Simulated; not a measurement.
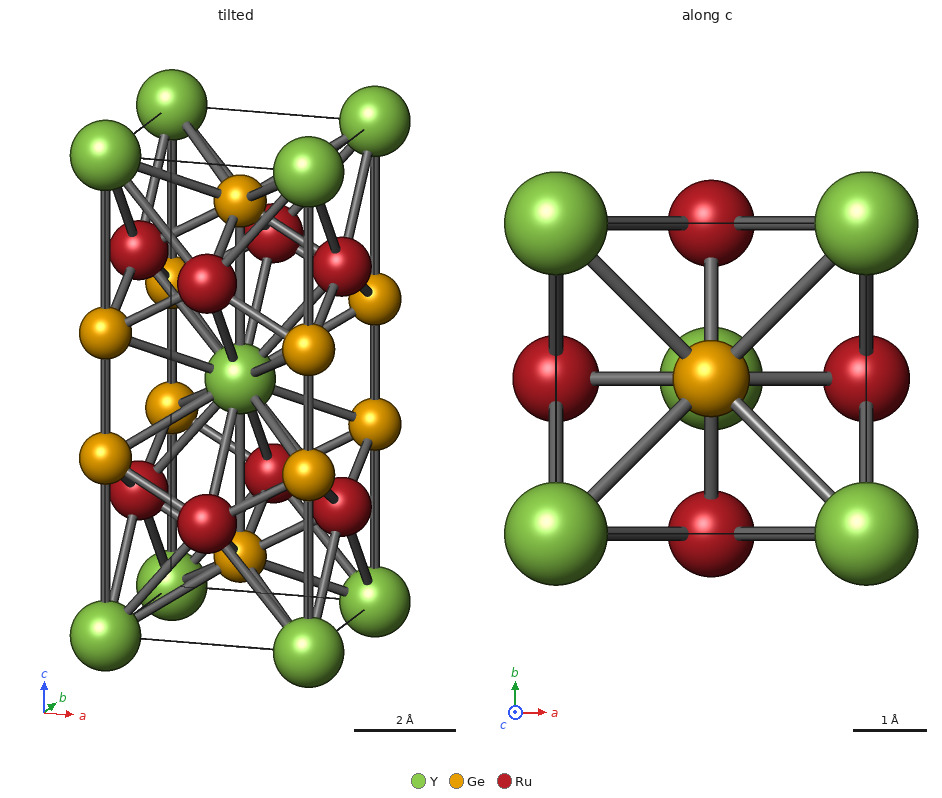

Ball-and-stick representation of a periodic structure, projected slightly off an axis and along the c axis. The conventional unit cell is outlined; an atom on or near a face, edge or corner is repeated at each equivalent position. Cell: a = 4.26 Å, b = 4.26 Å, c = 9.89 Å, α = 90.00°, β = 90.00°, γ = 90.00°.

The structure comes from a structure as deposited in the Crystallography Open Database. Earlier steps of the study may have refined or changed the cell and positions. An electronic-structure calculation with the program was run on it.

### What can be read from this drawing?

Its composition is YGe$_{2}$Ru$_{2}$. Its lattice is body-centred tetragonal, its space group I4/mmm (No. 139). It belongs to the family called ThCr₂Si₂ type. In the cell are 2 Y, 4 Ge, 4 Ru, which makes 2 formula units. Y bonds to ten Ge and eight Ru (about 3.3 to 3.7 Å to Ge, 3.3 Å to Ru). Each Ge has five Y, four Ru and one Ge (about 3.3 to 3.7 Å to Y, 2.4 Å to Ru, 2.6 Å to Ge). Not all metal-metal contacts are counted. The bonds build a three-dimensional framework.

Results below were computed with DFT LDA, scalar-relativistic, plane waves, PAW; the settings were a kinetic-energy cutoff of 420 eV, k-points about 0.17 Å⁻¹ apart, Gaussian smearing of 0.1 eV, no spin polarisation.

### What is the electronic character?

A metal: bands cross the Fermi level.

### What net charge does each kind of atom have (Bader)?

Y +1.65 e; Ge -0.18 e; Ru -0.65 e.

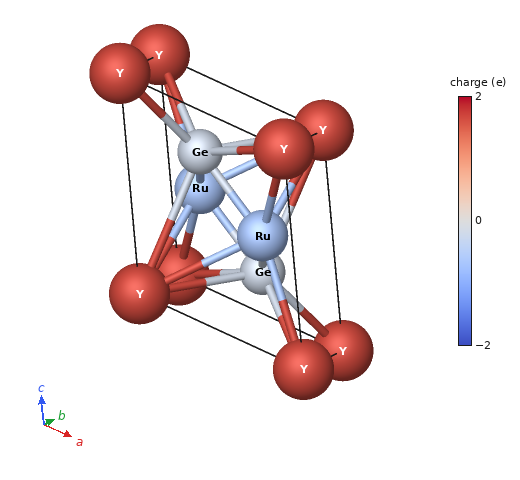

The atoms coloured by those charges. The run's cell of 5 atoms is drawn in a reduced setting, so axes and origin can differ from the first picture.

### Has the structure come to rest?

No. The largest force is 0.37 eV/Å, on Ge. The pressure is -9.0 GPa, so the cell would contract.

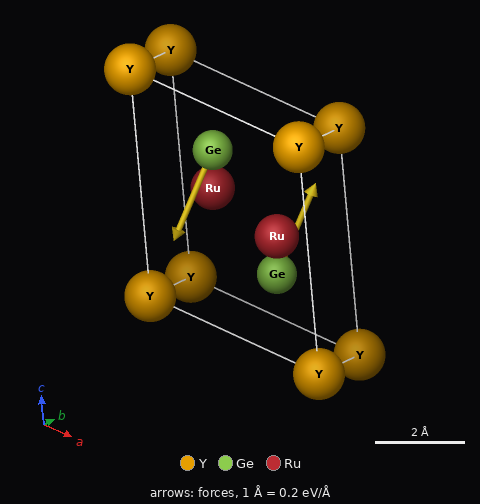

The forces as arrows. The run's cell of 5 atoms is drawn in a reduced setting, so axes and origin can differ from the first picture.

Cost: the LDA single point behind this (5 atoms in its input) needed 6.8 min (wall time) on one thread of Intel Xeon at 2.5 GHz (Skylake/Cascade Lake), with a peak memory of 1.3 GiB. Command: `dft run input.yaml --threads 1 --pin off --max-ram 2560MiB --backend cpu --events-out ev --progress --plain --runs-dir out`. The host was shared with other jobs. The program was a development build.
